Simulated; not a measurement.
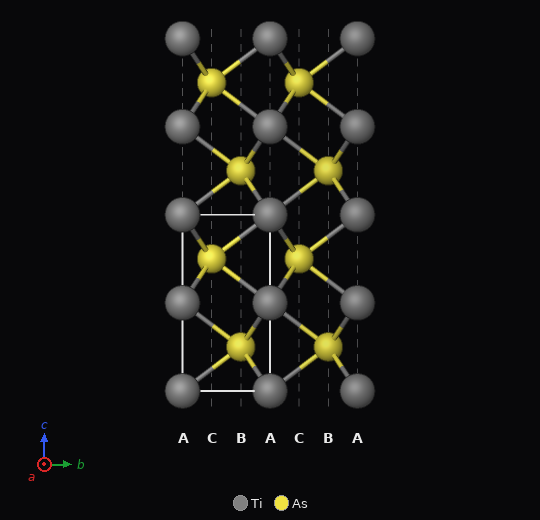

Projection along an edge of the hexagonal mesh, stacking direction c upwards. The dashed lines mark the three columns A (0, 0), B (1/3, 2/3) and C (2/3, 1/3). The sequence starts with the first layer at or above the cell's origin.

System TiAs (space group P6_3/mmc, No. 194); source of the atomic positions: coordinates from a relaxation at a target pressure of 15 GPa with DFT PBE, scalar-relativistic, plane waves, PAW.

Give the sequence of layers in one repeat, with element and column.

Answer. Ti(A) – As(B) – Ti(A) – As(C) (four layers in 6.08 Å).

How are the As layers alone stacked?

Answer. As layers alone: BC, the hexagonal close-packed type.

Which positions between or in the As layers do the other atoms fill?

Answer. Ti: two octahedral sites, counted in one hexagonal cell.

Heights of the layers:

| layer | atoms (column) | height (Å) | to next (Å) |
| --- | --- | --- | --- |
| 1 | Ti(A) | 0.00 | 1.52 |
| 2 | As(B) | 1.52 | 1.52 |
| 3 | Ti(A) | 3.04 | 1.52 |
| 4 | As(C) | 4.56 | 1.52 |

Cost: the run behind this (4 atoms in its input) took 75 s of wall time on one thread of Arm Neoverse V1, with a peak memory of 0.5 GiB. Command: `dft run input.yaml --threads 1 --pin off --max-ram 2560MiB --backend cpu --events-out ev --progress --plain --runs-dir out`. The host was shared with other jobs. The program was a development build.
